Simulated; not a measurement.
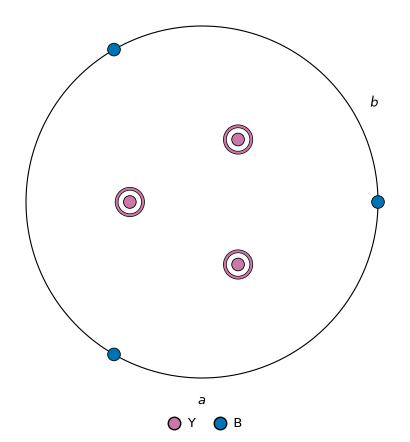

Crystal: YB2, coordinates from a relaxation with the program, DFT PBE, scalar-relativistic, plane waves, PAW. Directions from one boron atom at (1/3, 2/3, 1/2) to its bonded neighbours, in stereographic projection down c (filled: above the plane of the page or in it, open: below). Symmetry computed with spglib at a tolerance of 0.002 Å; standard conventional cell.

Neighbours are counted up to 3.34 Å for Y, 1.95 Å for B.

```yaml
crystal:
  lattice:
    - [3.29466, 0.00000, 0.00000]
    - [-1.64733, 2.85326, 0.00000]
    - [0.00000, 0.00000, 3.86017]
  atoms:
    - { symbol: Y, position: [0.00000, 0.00000, 0.00000] }
    - { symbol: B, position: [0.33333, 0.66667, 0.50000] }
    - { symbol: B, position: [0.66667, 0.33333, 0.50000] }
```

> How many neighbours are there, and at what angles?

9: 3 B at 1.90 Å, 6 Y at 2.71 Å. Angles between bonds: 69° (12×), 75° (6×), 91° (3×), 120° (3×), 135° (6×), 139° (6×).

> What is the site's symmetry in the crystal?

Point group -6m2 (D3h), order 12: one −6 axis, three twofold axes, four mirror planes. In P6/mmm, No. 191 this is Wyckoff position 2d.

Cost: a run of the PBE cell relaxation behind this (3 atoms in its input) needed 13 s of wall time on 2 threads of Intel Xeon Platinum 8259CL (Skylake/Cascade Lake), with a peak memory of 0.43 GiB. The host was shared, and the program was a development build.
